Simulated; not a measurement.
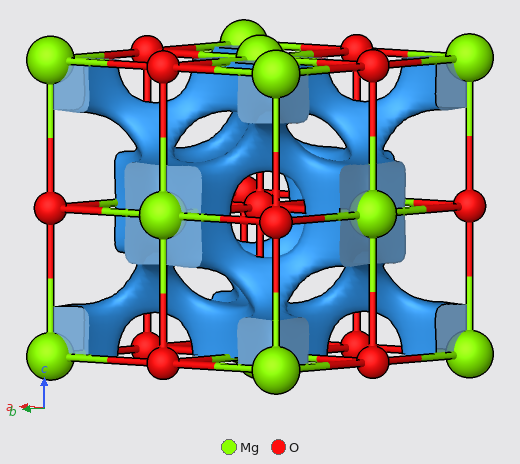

Bond-valence mismatch map for Mg2+ in MgO (Fm-3m): the blue surface encloses the points where |V − 2| < 1.2 v.u. (1×1×1 cells, view from a free direction). Pale faces close the region where the drawn box cuts it.

At each point the valence sum V of a Mg2+ ion is computed from the anions within 5 Å (s = exp((R0 − d)/b), R0 fitted to published crystal structures with b = 0.37 Å; R0: Mg2+–O 1.677 Å). The other Mg2+ ions are ignored. This is an empirical screen for pathways, not an energy calculation.

The cell is taken from the end point of a relaxation with DFT r2SCAN, scalar-relativistic, plane waves, PAW.

```
Mg O
1.0
     4.20422    0.00000    0.00000
     0.00000    4.20422    0.00000
     0.00000    0.00000    4.20422
Mg O
4 4
Cartesian
  0.0000 0.0000 0.0000
  0.0000 2.1021 2.1021
  2.1021 0.0000 2.1021
  2.1021 2.1021 0.0000
  2.1021 0.0000 0.0000
  2.1021 2.1021 2.1021
  0.0000 0.0000 2.1021
  0.0000 2.1021 0.0000
```

### What pathways for Mg2+ does the map suggest at this level (counting the regions that come within 0.6 Å of a Mg site)?

The regions form a three-dimensional network.

### At which mismatch do paths open?

From a mismatch of about 0.95 v.u. the regions form a three-dimensional network. These are grid estimates, good to about 0.1 v.u.

### What is the valence sum at the Mg sites themselves?

1.95 v.u., against the formal 2.

Run time: a run of the r2SCAN cell relaxation behind this (2 atoms in its input) took 6.5 s (wall time) on one thread of Intel Xeon 6975P-C (Granite Rapids), with a peak memory of 0.39 GiB. The command was `dft run input.yaml --threads 1 --pin off --max-ram 2560MiB --backend cpu --events-out ev --progress --plain --runs-dir out`. The host was shared, and the program was a development build.
